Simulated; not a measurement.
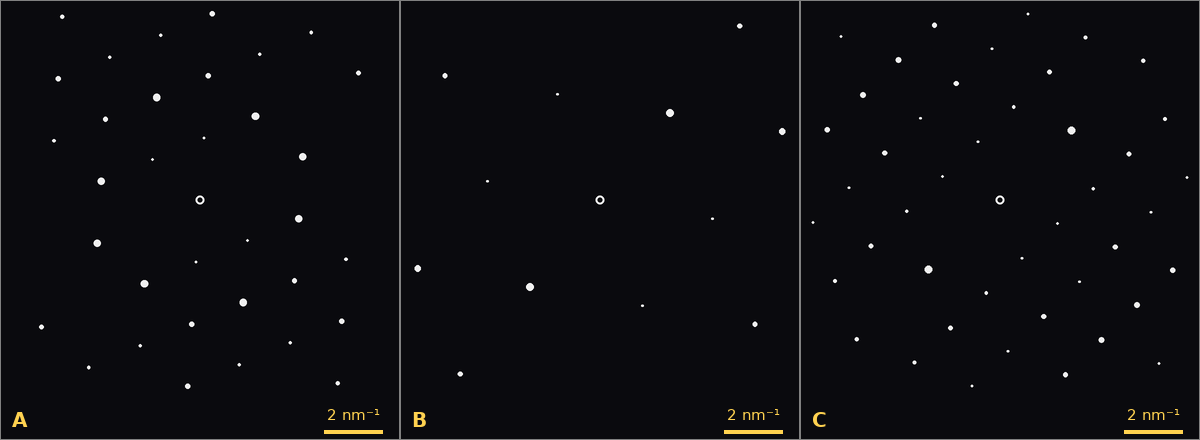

Kinematic zone-axis patterns, calculated for 300 keV electrons with B = 0.5 Å².

All three come from Cr2SiO4, space group Fddd (No. 70), a = 5.750 Å, b = 10.236 Å, c = 11.451 Å. Structure: the geometry relaxed with the program, DFT, PAW plane waves, pbe+U.

```cif
data_structure
_symmetry_space_group_name_H-M 'Fddd:1'
_symmetry_Int_Tables_number 70
_cell_length_a 5.7502
_cell_length_b 10.2356
_cell_length_c 11.4514
_cell_angle_alpha 90.000
_cell_angle_beta 90.000
_cell_angle_gamma 90.000
_cell_volume 673.99
loop_
_atom_site_label
_atom_site_type_symbol
_atom_site_symmetry_multiplicity
_atom_site_Wyckoff_symbol
_atom_site_fract_x
_atom_site_fract_y
_atom_site_fract_z
_atom_site_occupancy
Cr1 Cr 16 f 0.50000 0.64857 0.00000 1
Si1 Si 8 b 0.50000 0.00000 0.00000 1
O1 O 32 h 0.16768 0.90066 0.57609 1
```

Assign the zone axes [001], [101], [110] to A, B and C.

A is [101]: centred rectangular net of 0 2 0 (itself extinct) at d = 5.12 Å and 1 1 -1 (weak) at d = 4.59 Å, at 63.3°. B is [001]: centred rectangular net of 0 4 0 at d = 2.56 Å and 2 2 0 (weak) at d = 2.51 Å, at 60.7°. C is [110]: centred rectangular net of 0 0 2 (itself extinct) at d = 5.73 Å and 1 -1 1 (weak) at d = 4.59 Å, at 66.4°.

Cost: the run behind this (14 atoms in its input) needed 15 min (wall time) on 2 threads of Arm Neoverse V2. Launch command: `dft run input.yaml --threads 2 --pin off --max-ram 4096MiB --backend cpu --events-out ev --progress --plain --runs-dir out`. The host was shared, and the program was a development build.
